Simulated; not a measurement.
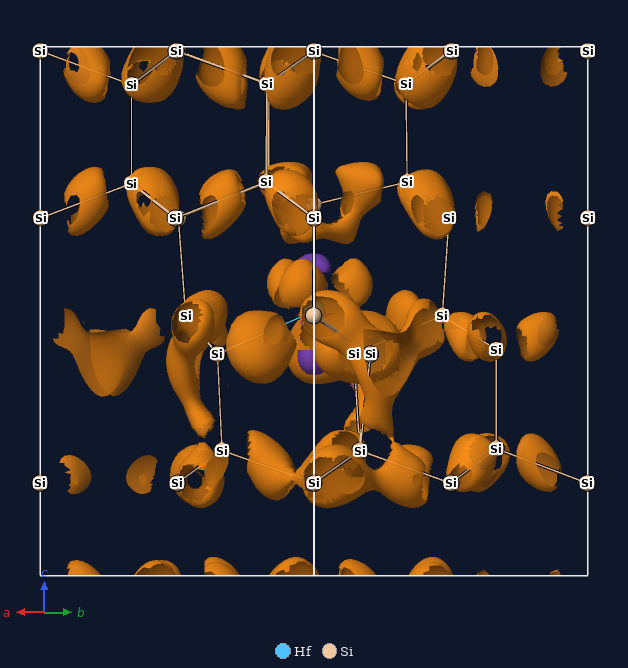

Figure. Hf on a silicon site in Si (32-site supercell, charge +1 at the neutral defect's positions). Change of density from the neutral defect, for each electron removed, positive where density is lost: orange surfaces at +0.003 and purple ones at −0.003 1/Å³, in the supercell (defect at the centre) seen along [110] (the regions close to the nuclei are left out). Cores are masked to 1.0 Å (Hf) and 0.8 Å (Si).

Host space group P6_3/mmc; k mesh 3×3×1, Gaussian smearing of 0.05 eV; spin-polarised; the charge is compensated by a uniform background, with no correction for the cell's size. Periodic copies of the defect are only 7.6 Å apart, so its states may overlap. The defect started at one place with small seeded moments; other sites and spin states weren't tried.

Level of theory: DFT PBE, scalar-relativistic, plane waves, PAW.

In a PAW calculation such maps are meaningful between the atoms, not at the nuclei.

**Where does the charge come from or go?**

The map is the change of the whole density, so it holds the host's screening as well as the carrier: about 10 % of it stands above the even share that like atoms far from the site hold, and about 20 % lies on the five atoms within 2.6 Å of the site, out of 32.
- Shares are sums over atomic cells sized by the Bader volumes.
- The moment goes from 0.0 to 0.5 μB; a value that isn't whole means levels partly filled under the smearing.
- The charged cell has no gap at its Fermi level and the moment changes by less than the charge: the charge is exchanged largely with partly filled bands or levels, so in this small cell it isn't a clean charge state of the defect, whatever the isolated defect does.

Run times: 2.7 min (charged defect), 2.3 s (perfect supercell) and 2.5 min (neutral defect), on 4 threads of Arm Neoverse V2, with other jobs on the host.
